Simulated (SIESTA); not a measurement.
**A series of single points on Ti**

System: Ti (Fm-3m, 1 atom in the cell).
Method: Kohn-Sham DFT of a periodic cell, PBEsol, PseudoDojo 0.4 standard, converted to PSML, no spin polarisation (SIESTA 5.4.2).

The 7 runs differ only in the geometry, by an even scaling of the cell at fixed fractional positions. The structure derives from an entry of the Crystallography Open Database.

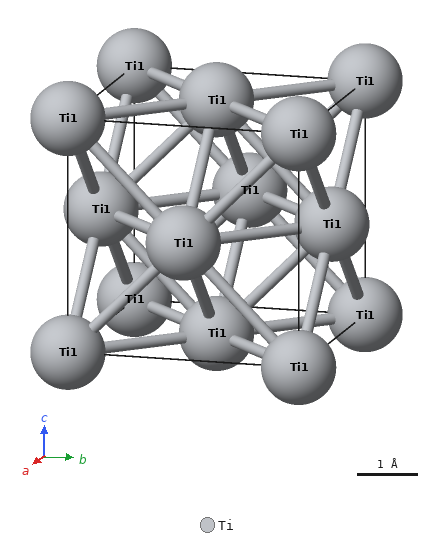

Figure 1. The structure of run 4 (ball-and-stick view of the cell 4 times as large as that of the calculation, set on its symmetry axes, seen slightly off an axis; atoms are numbered from 1 in the order of the input). An atom can appear more than once, as a periodic image.

## Input of run 4
```
SystemName                      Ti
SystemLabel                     Ti
NumberOfSpecies                 1
NumberOfAtoms                   1
%block ChemicalSpeciesLabel
  1  22 Ti
%endblock ChemicalSpeciesLabel

LatticeConstant                 1.0 Ang
%block LatticeVectors
     0.0000000000     2.0300000000     2.0300000000
     2.0300000000     0.0000000000     2.0300000000
     2.0300000000     2.0300000000     0.0000000000
%endblock LatticeVectors
AtomicCoordinatesFormat         Fractional
%block AtomicCoordinatesAndAtomicSpecies
     0.0000000000     0.0000000000     0.0000000000  1  Ti
%endblock AtomicCoordinatesAndAtomicSpecies

%block kgrid.MonkhorstPack
   11   0   0  0.0
    0  11   0  0.0
    0   0  11  0.0
%endblock kgrid.MonkhorstPack
XC.Functional                   GGA
XC.Authors                      PBEsol
PAO.BasisSize                   DZP
PAO.EnergyShift                 0.003 Ry
Mesh.Cutoff                     800 Ry
OccupationFunction              FD
ElectronicTemperature           0.05 eV
MaxSCFIterations                120
SCF.MustConverge                false
SCF.Mixer.Method                Pulay
SCF.Mixer.Weight                0.25
SCF.Mixer.History               8
SCF.DM.Tolerance                5.0e-05
SCF.H.Tolerance                 1.0e-03 eV
WriteForces                     true
Charge.Mulliken                 end
Charge.Hirshfeld                end
Charge.Voronoi                  end
SaveRho                         true
SaveElectrostaticPotential      true
%block PAO.Basis
  Ti 5
  n=3 0 2
    3.151 0.000
  n=4 0 2
    8.703 0.000
  n=3 1 2
    3.568 0.000
  n=4 1 1
    8.703
  n=3 2 2
    6.267 0.000
%endblock PAO.Basis
```

Command:
```bash
siesta Ti.fdf > Ti.out 2>&1
```

Run 5 has the same physical settings and fractional positions; its lattice vectors (Å) are:
```
   0.000000    2.043444    2.043444
   2.043444    0.000000    2.043444
   2.043444    2.043444    0.000000
```

## Results, with one run withheld

```tsv
run	volume per atom (Å³)	free energy per atom, from the lowest run given (meV)	pressure (GPa)
1	15.727	23.23	7.78
2	16.062	10.05	4.93
3	16.396	2.51	2.41
4	16.731	0.00	−0.03
5	17.065	?	?
6	17.400	9.63	−4.35
7	17.735	20.53	−6.10
```

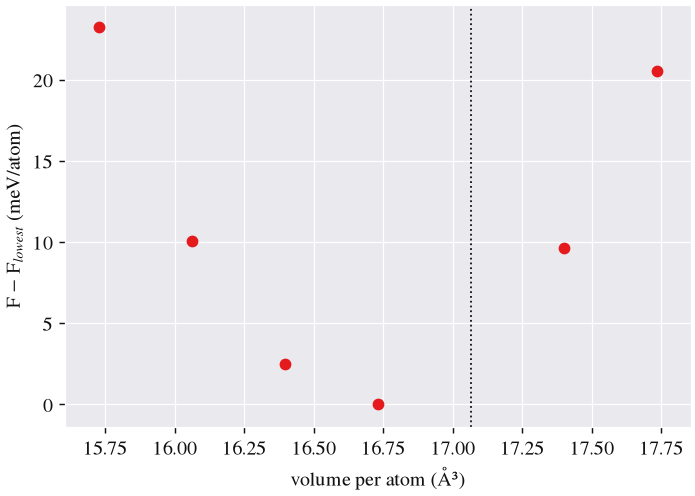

Figure 2. Free energy per atom of the runs given; the dotted line marks run 5.

Fit the runs given and predict run 5.

A cubic polynomial in V^(−2/3) (the Birch–Murnaghan form), fitted to the 6 runs given, misses them by at most 0.12 meV per atom. With x = V^(−2/3) − 0.15336 Å⁻², it reads F = 0.22703 + 499.28 x + 5.777e+05 x² − 1.7928e+06 x³ (meV per atom). At run 5 it gives 2.60 meV per atom, and the run itself gives 2.64. The slope of the fit gives a pressure −dF/dV of −2.28 GPa there, and the run prints −2.35 GPa. The two needn't agree exactly: the fit is approximate, and the printed stress carries an error of its own. The fit has its minimum at 16.721 Å³ per atom, where V d²F/dV² gives 116 GPa: the bulk modulus at this level, since symmetry fixes the shape and the positions.

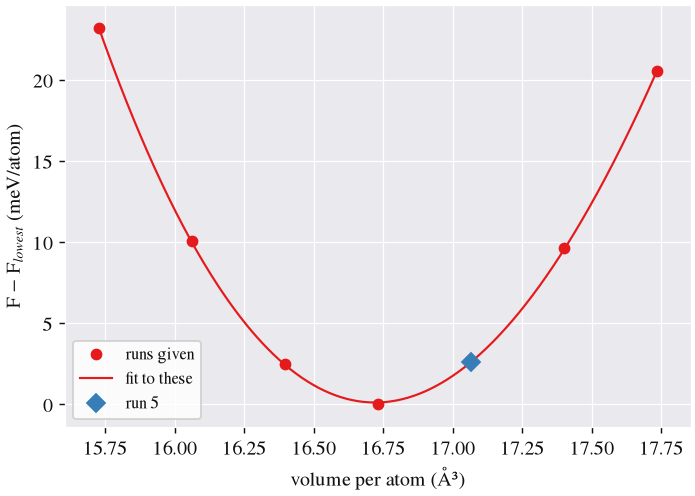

Figure 3. The fit and the withheld run.

## Some lines of the output (run 5)
```
[...]
outcell: Cell volume (Ang**3)        :     17.0655
stepf: Fermi-Dirac step function
siesta: Etot    =     -1612.893827
siesta: FreeEng =     -1612.903328
        iscf     Eharris(eV)        E_KS(eV)     FreeEng(eV)     dDmax    Ef(eV) dHmax(eV)
siesta: E_KS(eV) =            -1613.4060
siesta: E_KS - E_eggbox =     -1613.4060
siesta: Etot    =     -1613.406045
siesta: FreeEng =     -1613.418034
siesta:         Fermi =      -7.310582
siesta: Cell volume =         17.065471 Ang**3
    Orbital volume contribution        =           1.504649 eV
```

Notes: Points of doubt noted for this run: mulliken charges of long orbitals. With a small basis of atomic orbitals these values can differ much from converged plane-wave results.

Time and hardware: 7 timed runs behind this (PBEsol single point) took 26 to 34 s of wall time each (median 27 s), on one thread of Arm Neoverse V2. The hosts were shared with other jobs.
